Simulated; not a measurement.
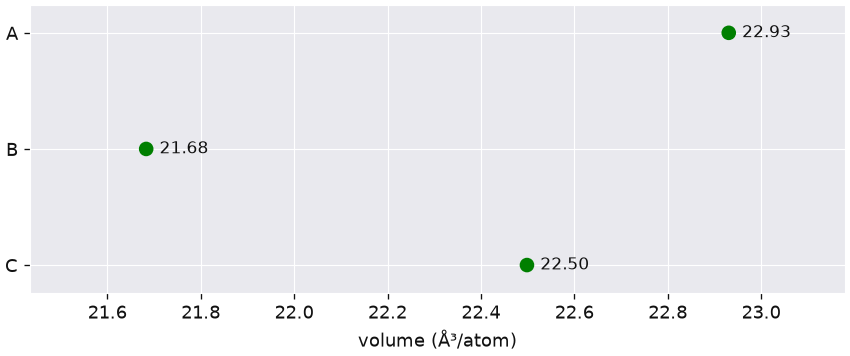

The picture above shows the volume by functional for Mg, space group P6_3/mmc (No. 194). The labels are replaced by letters. In alphabetical order the cases are: PBE; PBE+D3(BJ); PBEsol.

Structure:
```cif
data_structure
_symmetry_space_group_name_H-M 'P 1'
_symmetry_Int_Tables_number 1
_cell_length_a 3.2093
_cell_length_b 3.2093
_cell_length_c 5.2103
_cell_angle_alpha 90.000
_cell_angle_beta 90.000
_cell_angle_gamma 120.000
_cell_volume 46.47
loop_
_atom_site_label
_atom_site_type_symbol
_atom_site_fract_x
_atom_site_fract_y
_atom_site_fract_z
_atom_site_occupancy
Mg1 Mg 0.33333 0.66667 0.25000 1
Mg2 Mg 0.66667 0.33333 0.75000 1
```

How it was computed, with an electronic-structure code: volume and cell lengths of one structure relaxed by several density functionals; plane waves with PAW datasets, Γ-centred k mesh. All runs: no spin polarisation.

occupations Gaussian; smearing width 0.1 eV.

The space group named is that of the starting cell.

**Which letter stands for which functional?**

A: PBE (22.9 Å³/atom); B: PBE+D3(BJ) (21.7 Å³/atom); C: PBEsol (22.5 Å³/atom).

Time and hardware: 3 of the runs behind this (inputs of 2 atoms) took 15 to 17 s of wall time each, on one thread of Arm Neoverse V1 or Arm Neoverse V2. The hosts were shared, and the program was a development build.
